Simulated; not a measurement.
Zn16S16N: several calculations on one system

Part 1: Relaxation

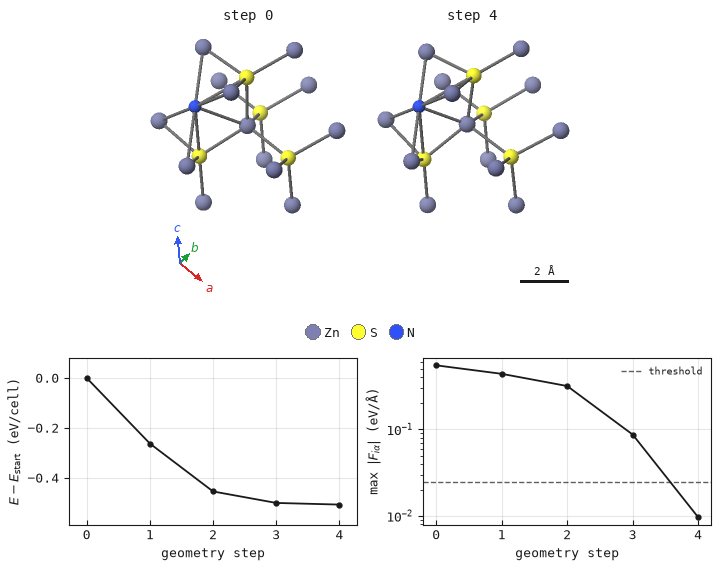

First and last geometry of a relaxation of a defect cell of composition Zn$_{16}$S$_{16}$N (cell charge −1), with the history of the run. A ball-and-stick model of the atoms within 4.2 Å of the atom that moves most (axes of the cell of the calculation (origin shifted)), seen slightly off an axis.

Case: N interstitial, charge -1, atoms relaxed at the host's cell.

All numbers below come from DFT PBE, scalar-relativistic, plane waves, PAW.

Input file:
```yaml
crystal:
  lattice:
    - [-5.4423087469, -5.4423087469, 5.4423087469]
    - [5.4423087469, 5.4423087469, 5.4423087469]
    - [-5.4423087469, 5.4423087469, -5.4423087469]
  atoms:
    - { symbol: Zn, position: [0.2477905313, 0.5, 0.2477905313] }
    - { symbol: Zn, position: [0.4885033349, 0.5, 0.0] }
    - { symbol: Zn, position: [0.2477905313, 0.7477905313, 0.0] }
    - { symbol: Zn, position: [0.7522094687, 0.5, 0.7522094687] }
    - { symbol: Zn, position: [0.5, 0.75, 0.75] }
    - { symbol: Zn, position: [0.25, 0.0, 0.75] }
    - { symbol: Zn, position: [0.0, 0.5, 0.4885033349] }
    - { symbol: Zn, position: [0.75, 0.75, 0.5] }
    - { symbol: Zn, position: [0.5114966651, 0.0114966651, 0.5114966651] }
    - { symbol: Zn, position: [0.25, 0.25, 0.5] }
    - { symbol: Zn, position: [0.0, 0.7477905313, 0.2477905313] }
    - { symbol: Zn, position: [0.75, 0.0, 0.25] }
    - { symbol: Zn, position: [0.5, 0.25, 0.25] }
    - { symbol: Zn, position: [0.0, -0.0114966651, 0.0] }
    - { symbol: Zn, position: [0.7522094687, 0.2522094687, 0.0] }
    - { symbol: Zn, position: [0.0, 0.2522094687, 0.7522094687] }
    - { symbol: S, position: [0.0, 0.2355035317, 0.0] }
    - { symbol: S, position: [0.2469722191, 0.2486086216, 0.7486086216] }
    - { symbol: S, position: [0.0, 0.5, 0.7355035317] }
    - { symbol: S, position: [0.5016364025, 0.2530277809, 0.5016364025] }
    - { symbol: S, position: [0.2513913784, 0.5, 0.4983635975] }
    - { symbol: S, position: [0.0, 0.7513913784, 0.4983635975] }
    - { symbol: S, position: [0.7486086216, 0.2486086216, 0.2469722191] }
    - { symbol: S, position: [0.4983635975, 0.5, 0.2513913784] }
    - { symbol: S, position: [0.2644964683, 0.7644964683, 0.2644964683] }
    - { symbol: S, position: [0.0, -0.0016364025, 0.2513913784] }
    - { symbol: S, position: [0.7355035317, 0.5, 0.0] }
    - { symbol: S, position: [0.4983635975, 0.7513913784, 0.0] }
    - { symbol: S, position: [0.2513913784, -0.0016364025, 0.0] }
    - { symbol: S, position: [0.7486086216, 0.7469722191, 0.7486086216] }
    - { symbol: S, position: [0.5016364025, 0.0016364025, 0.7530277809] }
    - { symbol: S, position: [0.7530277809, 0.0016364025, 0.5016364025] }
    - { symbol: "N", position: [0.0, 0.5, 0.0] }
  host:
    lattice:
      - [0.0, 2.7211543734, 2.7211543734]
      - [2.7211543734, 0.0, 2.7211543734]
      - [2.7211543734, 2.7211543734, 0.0]
    atoms:
      - { symbol: Zn, position: [0.0, 0.0, 0.0] }
      - { symbol: S, position: [0.25, 0.25, 0.25] }
total_charge: -1
basis:
  ecutwfc: 420
  xc_grid: 2
kpoints:
  mp_grid: { grid: [3, 3, 3], shift: [0.0, 0.0, 0.0] }
hamiltonian:
  xc: pbe
scf:
  occupations: { method: gaussian, width: 0.01 }
output:
  forces: true
  stress: false
  eigenvalues: true
  charged_corrections:
    defect_position: [0.0, 0.5, 0.0]
    epsilon: [[9.3732, 0.0, 0.0], [0.0, 9.3732, 0.0], [0.0, 0.0, 9.3732]]
  write_density: true
  write_potential: true
  elf: true
  volumetric_format: npy
relax:
  adjacent_minimum: "off"
  f_tol: 0.025
  max_steps: 45
```

Run as
```bash
dft run input.yaml --threads 4 --pin off --max-ram 8192MiB --backend cpu --events-out ev --progress --plain --runs-dir out
```

What do the curves and the structures tell?

It converged. The largest moves, 0.22 Å, are those of Zn1, Zn3, Zn4, Zn11, Zn15 and Zn16. Zn3 goes along [−1 −1 0]. Largest moves by element: Zn 0.22 Å, S 0.16 Å. N stays in place. The cell doesn't change. Some distances before and after: Zn11–N33 2.697 → 2.479 Å, S19–N33 2.493 → 2.654 Å, Zn3–S28 2.351 → 2.418 Å, Zn7–S19 2.328 → 2.294 Å. Among the angles between lasting bonds that change: S19–Zn3–S25 116.6° → 132.8°, Zn3–S19–Zn4 105.7° → 95.7°, S28–Zn3–S29 107.9° → 99.1°. After 4 geometry steps the energy has fallen by 0.507 eV per cell of the calculation. Largest force component: 0.55 eV/Å at the start, 0.0097 eV/Å at the end. The run took 6.2 min on 4 threads of Arm Neoverse N1, with other jobs on the host, peak memory 2.2 GiB.

```
step  E − E(0), meV/atom  largest force component, eV/Å
   0                0.00                         0.5524
   1               -7.96                         0.4406
   2              -13.77                         0.3183
   3              -15.16                         0.0874
   4              -15.36                         0.0097
```

Limits of the set-up: the cell is charged, on a uniform background, and energies carry no finite-size correction.

Part 2: Relaxation

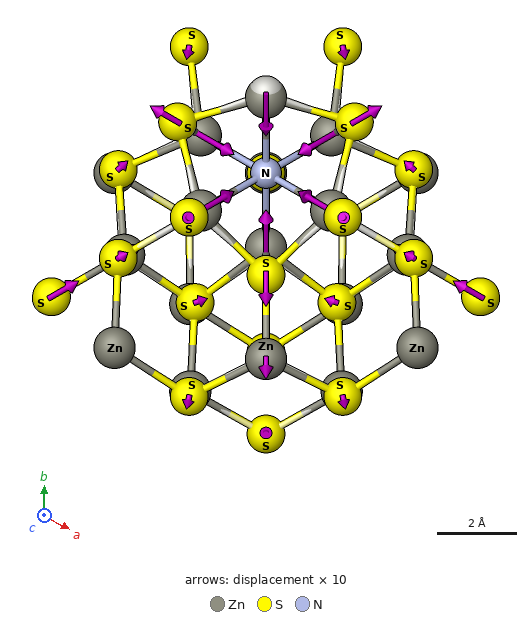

This is a relaxation of a defect cell of composition Zn$_{16}$S$_{16}$N (cell charge −2). The starting structure is drawn faded, the final one solid; purple arrows show the displacements, 10 times their true length.

Style: ball-and-stick. Shown: the atoms within 5.8 Å of the atom that moves most (axes of the cell of the calculation), along the c axis.

Case: N interstitial, charge -2, atoms relaxed at the host's cell.

Level of theory: DFT PBE, scalar-relativistic, plane waves, PAW. (plane-wave cutoff 420 eV; k-point mesh 3 × 3 × 3; occupations gaussian; smearing width 0.01 eV; collinear spin; atoms relaxed in a fixed cell; force threshold 0.025 eV/Å; at most 45 steps)

### Which element moves most?

Zinc: up to 0.13 Å, against 0.10 Å for sulfur.

### What did the optimiser do to the structure, and how much energy did it gain?

After 3 geometry steps the energy has fallen by 0.309 eV per cell of the calculation. The largest force component goes from 0.44 to 0.015 eV/Å. The largest moves, 0.13 Å, are those of Zn atoms. By element the largest moves are Zn 0.13 Å, S 0.10 Å. N stays in place. The cell doesn't change. Among the contacts that change: N–Zn 2.479 → 2.344 Å, S–Zn 2.418 → 2.471 Å, S–Zn 2.294 → 2.260 Å, S–Zn 2.377 → 2.388 Å. Bond angles that change, for instance: S–Zn–S 132.8° → 142.8°, Zn–S–Zn 95.7° → 88.8°, S–Zn–S 99.1° → 93.7°.

Limits of the set-up: the cell is charged, on a uniform background, and energies carry no finite-size correction.

Part 3: Defect

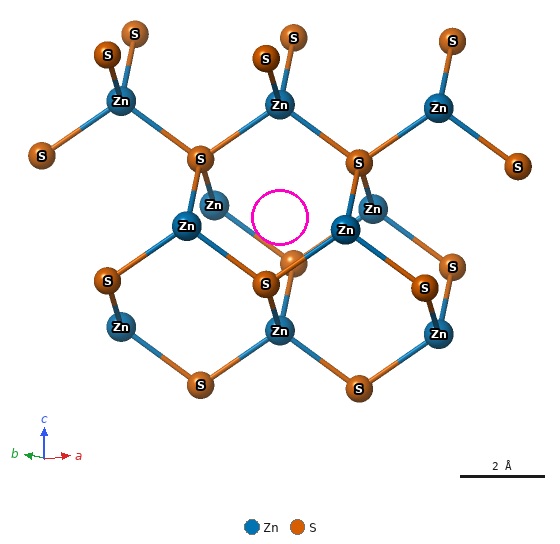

Perfect ZnS. Style: ball-and-stick. Shown: the atoms within 6.0 Å of one point, in a slice 5.0 Å thick across the line of sight, from a free direction.

These are results of DFT PBE, scalar-relativistic, plane waves, PAW, not measurements. (plane-wave cutoff 420 eV; k-point mesh 3 × 3 × 3; occupations gaussian; smearing width 0.01 eV; collinear spin) The cell is small and the k-mesh coarse, so the numbers are rough. A uniform background neutralises the charged cell. The axes drawn are those of the host's conventional cell.

An extra nitrogen atom is put between the host's atoms (an interstitial) at the ringed place, in charge state −2. The supercell has 32 sites, and the atoms are relaxed at the host's cell.

**How do the neighbours respond?**

The N atom starts with 4 S at 2.36 Å, 6 Zn at 2.72 Å around its place and ends with 6 Zn at 2.34 Å, 4 S at 2.75 Å. Of the host's atoms, a sulfur atom moves furthest from its site, by 0.39 Å.

The relaxed defect, seen from the same direction:

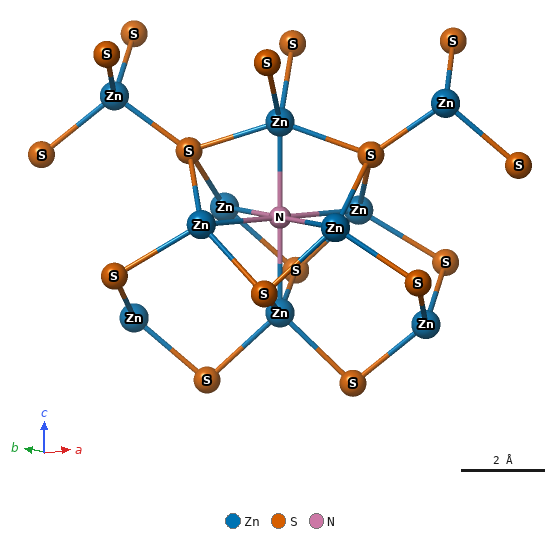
